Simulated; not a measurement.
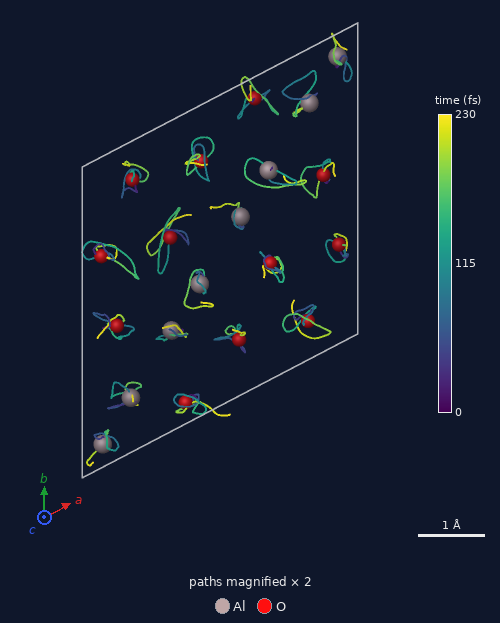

A Born-Oppenheimer molecular dynamics run of a 20-atom cell of Al2O3 (set up in R-3c), 230 fs long. The cell was cut from the crystal with space group R-3c. Lines trace each atom's path, coloured by time; spheres stand at the starting positions. The excursions are magnified 2 times. Seen along the c axis in the reduced simulation cell.

All numbers below come from an electronic-structure code, DFT PBE, scalar-relativistic, plane waves, PAW. Run with plane-wave cutoff 420 eV; k-point mesh 4 × 4 × 4; Fermi-Dirac smearing 0.17 eV; volume 1.1 times that of the reference cell; Langevin thermostat (NVT); set temperature 300 K, then to 2000 K over 230 steps; time step 1 fs; friction 0.02 per fs.

**Describe the motion.**

Root-mean-square distances from the starting positions over the second half, with the common drift of all atoms taken out: Al 0.17 Å, O 0.16 Å. That is small against the typical shortest distance between atoms in the first frame, about 1.9 Å: the atoms vibrate about their sites and the arrangement holds. Under the programmed temperature the kinetic temperature goes from 197 K (first eighth) to 1402 K (last eighth), with a peak of 1591 K. The potential energy in the second half lies on average 136 meV per atom above the first frame.

The run took 41 min on 2 threads of Arm Neoverse V2 (shared host), peak memory 0.89 GiB.

PAW datasets: the set soft_1.
